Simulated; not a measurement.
System: LiSi8C8 (cell with a defect).

```
Si C Li
1.0
     0.00000    4.37973   -4.37973
     4.37973    4.37973    0.00000
     4.37973    0.00000   -4.37973
Si C Li
8 8 1
Cartesian
  3.2921 3.2921 -3.2921
  5.4674 5.4674 -3.2921
  3.2921 5.4674 -5.4674
  5.4156 7.7236 -5.4156
  5.4674 3.2921 -5.4674
  7.7236 5.4156 -5.4156
  5.4156 5.4156 -7.7236
  7.7236 7.7236 -7.7236
  6.5696 4.3969 -6.5696
  8.7423 6.5696 -6.5696
  6.5696 6.5696 -8.7423
  0.0000 0.0000 0.0000
  4.3797 4.3797 -4.3797
  6.5696 6.5696 -4.3969
  4.3969 6.5696 -6.5696
  6.5696 8.7423 -6.5696
  6.5696 6.5696 -6.5696
```

The program warned that a starting moment wasn't kept; spin-polarised, but the moments vanished.

The calculation used DFT PBE, scalar-relativistic, plane waves, PAW.

### Predict the valence pseudo-density and electron localisation function between the atoms.

Si–C (1.79 Å): ρ at the midpoint is about 1 e/Å³; the ELF peaks at about 0.90 between the atoms.
Li–C (2.17 Å): ρ is about 0.38 e/Å³ halfway; the ELF peaks at about 0.80 in the valence shell of C, 0.8 Å from its nucleus, and is about 0.65 at the midpoint.
Si–C (1.88 Å): ρ at the midpoint is about 0.89 e/Å³; the ELF peaks at about 0.95 between the atoms.

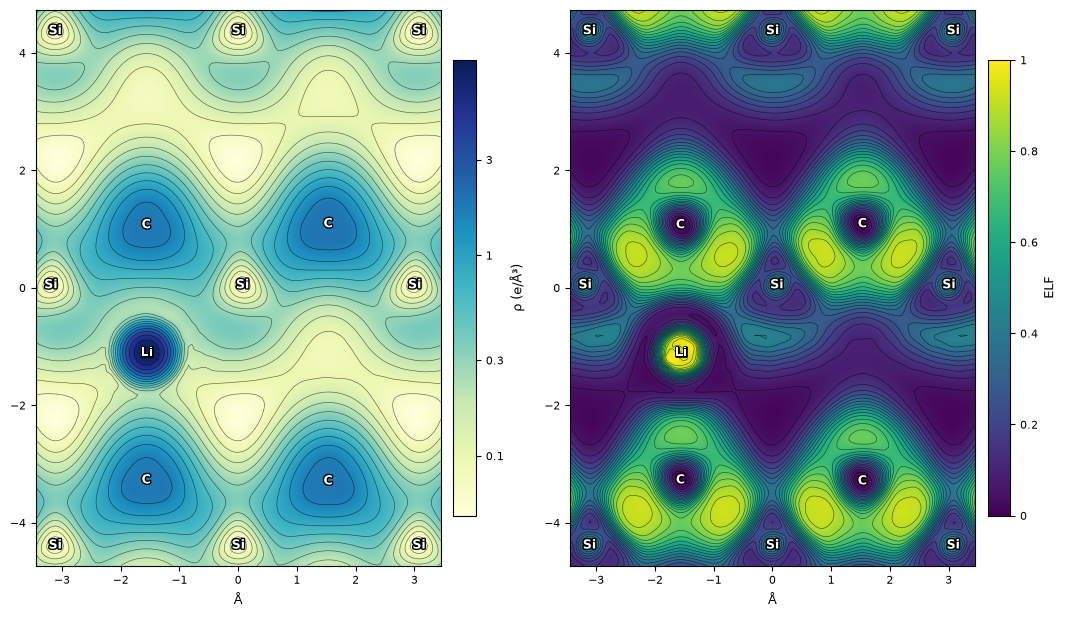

Computed valence pseudo-density and electron localisation function on the (101̄) plane of the calculation cell, in this order. 

Timing: the PBE relaxation behind this (17 atoms in its input) took 8.4 s on 4 threads of Intel Xeon 6975P-C (Granite Rapids), with a peak memory of 0.6 GiB. The command was `dft run input.yaml --threads 4 --pin off --max-ram 8192MiB --backend cpu --events-out ev --progress --plain --runs-dir out`. The host was shared with other jobs. The program was a development build.
